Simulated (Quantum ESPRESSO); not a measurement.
# NaF (Villiaumite) (Fm-3m) in Quantum ESPRESSO: a series of runs, part 2 of 2

Quantum ESPRESSO 7.5. The steps go on from the part before.

### 3 Single point, PBEsol, 11.74 Å³/atom

The input, pw.in:

```
&CONTROL
  calculation = 'scf'
  prefix = 'pwscf'
  outdir = './tmp'
  pseudo_dir = './pseudo'
  tprnfor = .true.
  tstress = .true.
  disk_io = 'nowf'
/
&SYSTEM
  ibrav = 0
  nat = 2
  ntyp = 2
  ecutwfc = 88
  nbnd = 14
  occupations = 'smearing'
  smearing = 'fd'
  degauss = 0.00367493
/
&ELECTRONS
  conv_thr = 4d-10
  electron_maxstep = 120
  mixing_beta = 0.5
/
ATOMIC_SPECIES
Na    22.9898 Na.upf
F     18.9984 F.upf
CELL_PARAMETERS angstrom
   0.0000000000    2.2726397722    2.2726397722
   2.2726397722    0.0000000000    2.2726397722
   2.2726397722    2.2726397722    0.0000000000
ATOMIC_POSITIONS crystal
Na     0.0000000000    0.0000000000    0.0000000000
F      0.5000000000    0.5000000000    0.5000000000
K_POINTS automatic
10 10 10 0 0 0
```

Potentials or basis: PseudoDojo 0.4.1 SR PBEsol standard.

Launch:

```sh
OMP_NUM_THREADS=1 pw.x -in pw.in > pw.out
```

pw.out:

```text
This program is part of the open-source Quantum ESPRESSO suite
     for quantum simulation of materials; please cite
         "P. Giannozzi et al., J. Phys.:Condens. Matter 21 395502 (2009);
         "P. Giannozzi et al., J. Phys.:Condens. Matter 29 465901 (2017);
         "P. Giannozzi et al., J. Chem. Phys. 152 154105 (2020);
     in publications or presentations arising from this work. More details at

     Message from routine setup:
     using ibrav=0 with symmetry is DISCOURAGED, use correct ibrav instead

     G-vector sticks info
     --------------------
     sticks:   dense  smooth     PW     G-vecs:    dense   smooth      PW
     Sum         889     889    265                17573    17573    2891

     Using Slab Decomposition

     bravais-lattice index     =            0
     lattice parameter (alat)  =       6.0736  a.u.
     unit-cell volume          =     158.4231 (a.u.)^3
     number of atoms/cell      =            2
     number of atomic types    =            2
     number of electrons       =        16.00
[... 332 lines left out ...]

   -45.3174 -18.1671 -17.4035 -17.3837 -16.9206   0.3702   1.0471   1.1150
     9.8689  16.7704  20.6210  21.6832  22.6681  26.1468

          k = 0.3536 0.2121-0.0707 (  2201 PWs)   bands (ev):
[... 71 lines left out ...]
   -45.3036 -17.9655 -17.5108 -17.4769 -16.9495   0.1873   0.4775   0.6693
    14.7067  14.7377  16.8007  19.1490  24.0983  26.9529

     the Fermi energy is     5.5408 ev

!    total energy              =    -140.60818046 Ry
     estimated scf accuracy    <          1.4E-11 Ry
     smearing contrib. (-TS)   =       0.00000000 Ry
     internal energy E=F+TS    =    -140.60818046 Ry

     The total energy is F=E-TS. E is the sum of the following terms:
     one-electron contribution =     -74.90425373 Ry
     hartree contribution      =      44.18881771 Ry
     xc contribution           =     -24.51494263 Ry
     ewald contribution        =     -85.37780181 Ry

     convergence has been achieved in   9 iterations

     Forces acting on atoms (cartesian axes, Ry/au):

     atom    1 type  1   force =     0.00000000   -0.00000000   -0.00000000
     atom    2 type  2   force =     0.00000000    0.00000000    0.00000000

     Total force =     0.000000     Total SCF correction =     0.000000

     Computing stress (Cartesian axis) and pressure

          total   stress  (Ry/bohr**3)                   (kbar)     P=       29.86
   0.00020297  -0.00000000   0.00000000           29.86       -0.00        0.00
   0.00000000   0.00020297   0.00000000            0.00       29.86        0.00
   0.00000000   0.00000000   0.00020297            0.00        0.00       29.86

=------------------------------------------------------------------------------=
   JOB DONE.
=------------------------------------------------------------------------------=
```

Wall time 21 s (1 thread of Arm Neoverse V1, shared host); peak memory 0.1 GiB.

What came out:

```
Free energy            : -1913.0718 eV
Pressure               : 3.0 GPa
Band gap on the k mesh : 6.52 eV, direct
```

### 4 Single point, PBEsol, 11.99 Å³/atom

pw.in, as its differences from that of step 3:

```diff
@@ -28,5 +28,5 @@
 CELL_PARAMETERS angstrom
-   0.0000000000    2.2726397722    2.2726397722
-   2.2726397722    0.0000000000    2.2726397722
-   2.2726397722    2.2726397722    0.0000000000
+   0.0000000000    2.2886448050    2.2886448050
+   2.2886448050    0.0000000000    2.2886448050
+   2.2886448050    2.2886448050    0.0000000000
 ATOMIC_POSITIONS crystal
```

Launch:

```sh
OMP_NUM_THREADS=1 pw.x -in pw.in > pw.out
```

It took 22 s on 1 thread of Arm Neoverse V1, shared host; peak memory 0.1 GiB.

The run converged. Its results:

```yaml
Free_energy: -1913.0791 eV
Pressure: 1.7 GPa
Band_gap_on_the_k_mesh: 6.40 eV, direct
```

### 5 Single point, PBEsol, 12.24 Å³/atom

pw.in, as its differences from that of step 4:

```diff
@@ -28,5 +28,5 @@
 CELL_PARAMETERS angstrom
-   0.0000000000    2.2886448050    2.2886448050
-   2.2886448050    0.0000000000    2.2886448050
-   2.2886448050    2.2886448050    0.0000000000
+   0.0000000000    2.3044290610    2.3044290610
+   2.3044290610    0.0000000000    2.3044290610
+   2.3044290610    2.3044290610    0.0000000000
 ATOMIC_POSITIONS crystal
```

Launch:

```sh
OMP_NUM_THREADS=1 pw.x -in pw.in > pw.out
```

It took 22 s on 1 thread of Arm Neoverse V1, shared host; peak memory 0.1 GiB.

It converged, with:

```
Free energy            : -1913.0828 eV
Pressure               : 0.6 GPa
Band gap on the k mesh : 6.29 eV, direct
```

### 6 Single point, PBEsol, 12.49 Å³/atom

pw.in, as its differences from that of step 5:

```diff
@@ -28,5 +28,5 @@
 CELL_PARAMETERS angstrom
-   0.0000000000    2.3044290610    2.3044290610
-   2.3044290610    0.0000000000    2.3044290610
-   2.3044290610    2.3044290610    0.0000000000
+   0.0000000000    2.3200000000    2.3200000000
+   2.3200000000    0.0000000000    2.3200000000
+   2.3200000000    2.3200000000    0.0000000000
 ATOMIC_POSITIONS crystal
```

Potentials or basis: PseudoDojo 0.4.1 SR PBEsol standard.

Launch:

```sh
OMP_NUM_THREADS=1 pw.x -in pw.in > pw.out
```

Wall time 22 s (1 thread of Arm Neoverse V1, shared host); peak memory 0.1 GiB.

The run converged. Its results:

| Item | Value |
| --- | --- |
| Free energy | -1913.0832 eV |
| Pressure | -0.4 GPa |
| Band gap on the k mesh | 6.18 eV, direct |

### 7 Single point, PBEsol, 12.74 Å³/atom

pw.in, as its differences from that of step 6:

```diff
@@ -28,5 +28,5 @@
 CELL_PARAMETERS angstrom
-   0.0000000000    2.3200000000    2.3200000000
-   2.3200000000    0.0000000000    2.3200000000
-   2.3200000000    2.3200000000    0.0000000000
+   0.0000000000    2.3353646862    2.3353646862
+   2.3353646862    0.0000000000    2.3353646862
+   2.3353646862    2.3353646862    0.0000000000
 ATOMIC_POSITIONS crystal
```

Launch:

```sh
OMP_NUM_THREADS=1 pw.x -in pw.in > pw.out
```

It took 22 s on 1 thread of Arm Neoverse V1, shared host; peak memory 0.1 GiB.

The run converged. Its results:

```
Free energy            : -1913.0806 eV
Pressure               : -1.3 GPa
Band gap on the k mesh : 6.08 eV, direct
```

### 8 Single point, PBEsol, 12.99 Å³/atom

pw.in, as its differences from that of step 7:

```diff
@@ -28,5 +28,5 @@
 CELL_PARAMETERS angstrom
-   0.0000000000    2.3353646862    2.3353646862
-   2.3353646862    0.0000000000    2.3353646862
-   2.3353646862    2.3353646862    0.0000000000
+   0.0000000000    2.3505298169    2.3505298169
+   2.3505298169    0.0000000000    2.3505298169
+   2.3505298169    2.3505298169    0.0000000000
 ATOMIC_POSITIONS crystal
```

Launch:

```sh
OMP_NUM_THREADS=1 pw.x -in pw.in > pw.out
```

Run time: 20 s. Hardware: 1 thread of Arm Neoverse V1, shared host; peak memory 0.1 GiB.

The run converged. Its results:

* Free energy: -1913.0755 eV
* Pressure: -2.0 GPa
* Band gap on the k mesh: 5.98 eV, direct

### 9 Single point, PBEsol, 13.24 Å³/atom

pw.in, as its differences from that of step 8:

```diff
@@ -28,5 +28,5 @@
 CELL_PARAMETERS angstrom
-   0.0000000000    2.3505298169    2.3505298169
-   2.3505298169    0.0000000000    2.3505298169
-   2.3505298169    2.3505298169    0.0000000000
+   0.0000000000    2.3655017480    2.3655017480
+   2.3655017480    0.0000000000    2.3655017480
+   2.3655017480    2.3655017480    0.0000000000
 ATOMIC_POSITIONS crystal
```

Potentials or basis: PseudoDojo 0.4.1 SR PBEsol standard.

Launch:

```sh
OMP_NUM_THREADS=1 pw.x -in pw.in > pw.out
```

Wall time 20 s (1 thread of Arm Neoverse V1, shared host); peak memory 0.1 GiB.

Results (log left out):

```yaml
Free_energy: -1913.0680 eV
Pressure: -2.8 GPa
Band_gap_on_the_k_mesh: 5.89 eV, direct
```

### 10 Equation of state, PBEsol

No new run: the results of the series are fitted here.

What came out:

| Property | Result |
| --- | --- |
| Equilibrium volume | 12.39 Å³/atom |
| Bulk modulus | 49 GPa |
| Pressure derivative of the bulk modulus | 4.6 |

Energy against volume, from the lowest point:
| volume (Å³/atom) | energy (meV/atom) |
| --- | --- |
| 11.738 | 5.70 |
| 11.988 | 2.03 |
| 12.237 | 0.20 |
| 12.487 | 0.00 |
| 12.737 | 1.27 |
| 12.987 | 3.84 |
| 13.236 | 7.58 |

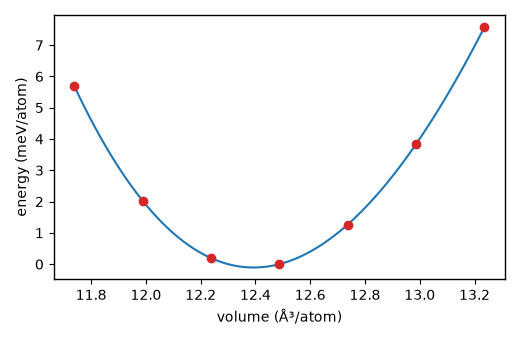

Energy against volume with the fitted curve.

Zero-point motion and thermal expansion aren't in these numbers.
